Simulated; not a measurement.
Ti

Input file:

```
crystal:
  lattice:
    - [3.2517897444, 0.0, 0.0]
    - [0.0, 3.2517897444, 0.0]
    - [1.6258948722, -1.6258948722, 1.6258948722]
  atoms:
    - { symbol: Ti, position: [0.0, 0.0, 0.0] }
basis:
  ecutwfc: 500
kpoints:
  mp_grid: { grid: [11, 11, 21] }
hamiltonian:
  xc: r2scan
scf:
  occupations: { method: gaussian, width: 0.1 }
output:
  forces: true
  stress: true
  eigenvalues: true
  write_density: true
  write_potential: true
  elf: true
  volumetric_format: npy
```

Command:

```sh
dft run input.yaml --threads 1 --pin off --max-ram 2560MiB --backend cpu --events-out ev --progress --plain --runs-dir out
```

Below, planes, directions and counts refer to the conventional cell (a = 3.25 Å, b = 3.25 Å, c = 3.25 Å, α = 90.00°, β = 90.00°, γ = 90.00°).

Space group Im-3m; computed without spin polarisation.

These are results of an electronic-structure code, DFT r2SCAN, scalar-relativistic, plane waves, PAW, not measurements.

**What can the converged valence pseudo-density and electron localisation function tell about the bonding?**

Ti–Ti (2.82 Å): ρ is about 0.19 e/Å³ halfway; the ELF is about 0.15 at the midpoint; no shared electron pair shows on this line.

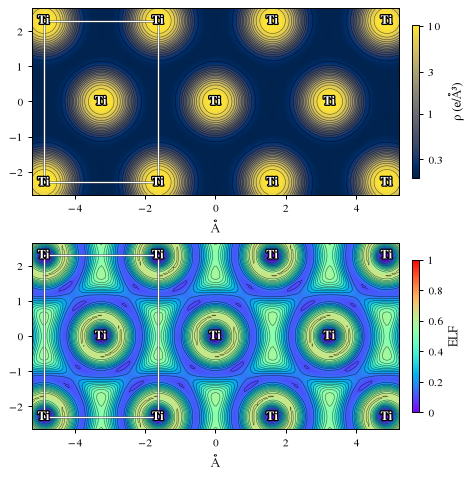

Computed valence pseudo-density and electron localisation function on the (101̄) plane of the conventional cell, in this order. 

The density is the valence pseudo-density of a PAW calculation; it isn't the true density close to the nuclei.

Time and hardware: a run of the r2SCAN single point behind this needed 7.5 s of wall time on one thread of AMD EPYC 9R45 (Zen 5), with a peak memory of 0.54 GiB. The host was shared with other jobs. The program was a development build.
